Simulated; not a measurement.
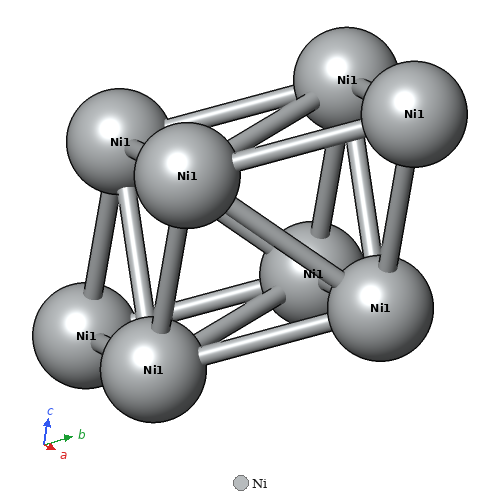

The system is Ni (Fm-3m, No. 225; 1 atom in the cell); the picture shows the reference structure. The energy is mapped over two homogeneous strains (x, y and z along the cube axes). The first coordinate is: strain +e along x and -e along y; the second: strain +e along z and -e/2 along x and y. Nothing is relaxed (symmetry fixes all fractional coordinates). Grid: 7 × 7 points; 28 points were computed and 21 follow by symmetry. Points are written as (first, second). All energies are given in meV/atom relative to the lowest grid point. The calculation used DFT PBE, scalar-relativistic, plane waves, PAW. Settings: cutoff 520 eV, k-mesh 22×22×22, gaussian smearing 0.15 eV, spin-polarised.

Its coordinates:

```yaml
crystal:
  lattice:
    - [0.00000, 1.75905, 1.75905]
    - [1.75905, 0.00000, 1.75905]
    - [1.75905, 1.75905, 0.00000]
  atoms:
    - { symbol: Ni, position: [0.00000, 0.00000, 0.00000] }
```

Range: strain +e along x and -e along y from −11.0 to 11.0 %; strain +e along z and -e/2 along x and y from −15 to 15 %.

### What landscape does the calculation give?

The lowest grid point is at (0.0 %, 0 %). No other kind of well shows on this grid. The highest grid point, (−11.0 %, −15 %), lies 266 meV/atom above the lowest. Round the minimum the two coordinates are nearly uncoupled.

```tsv
second ↓, first →	−11.0	−7.3	−3.7	0.0	3.7	7.3	11.0
15	162	170	173	173	173	170	162
10	96	85	77	74	77	85	96
5	77	45	24	17	24	45	77
0	95	43	11	0	11	43	95
−5	139	71	28	14	28	71	139
−10	199	116	64	46	64	116	199
−15	266	166	104	83	104	166	266
```

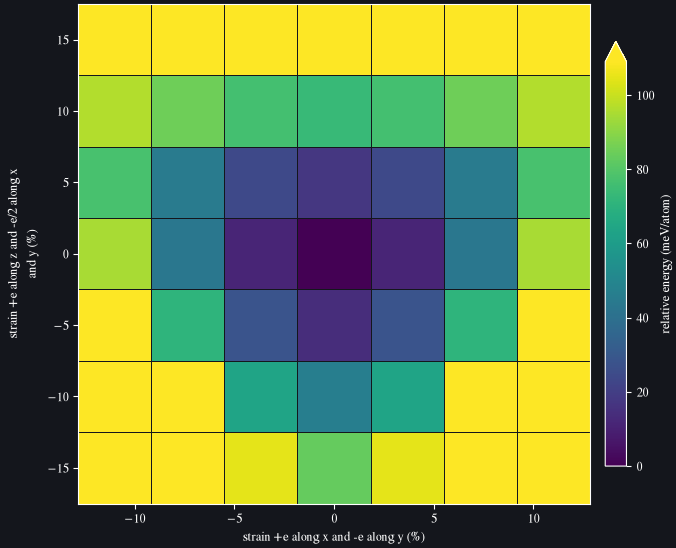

Drawn: one coloured cell a grid point, one colour for all values above the top of the scale.

Each point was launched as `dft run input.yaml --threads 1 --pin off --max-ram 2048MiB --backend cpu --events-out ev --progress --plain --runs-dir out`. The whole map (28 points run) took 14 min on 1 thread of Intel(R) Xeon(R) 6975P-C (Granite Rapids) (shared host).
